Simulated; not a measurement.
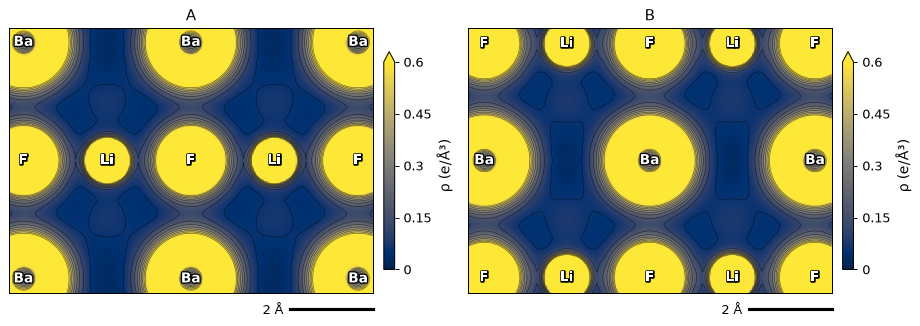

BaLiF$_{3}$. The valence pseudo-density of two cells that differ in size, on the (101) plane of each (indices in the axes of the calculation cell), at one length scale and on one colour scale; one has 12.7 and the other 13.1 Å³ an atom.

Computed with DFT PBE, scalar-relativistic, plane waves, PAW.

Which is the denser cell? Describe the effect of the change.

Answer. Panel B is the smaller cell, by 3 % in volume. From the larger cell to the smaller, the shortest Ba–F contact goes from 2.85 to 2.82 Å, and the density at its midpoint from 0.16 to 0.18 e/Å³; Li–F goes from 2.02 to 1.99 Å; the pressure goes from 0.0 to 2.6 GPa; the Kohn–Sham gap goes from 6.7 eV to 6.7 eV.

Of two timed runs behind this (PBE single point; inputs of 5 atoms), the shorter took 2.8 s of wall time and the longer 24 s, on one thread of Arm Neoverse V1. The hosts were shared, and the program was a development build.
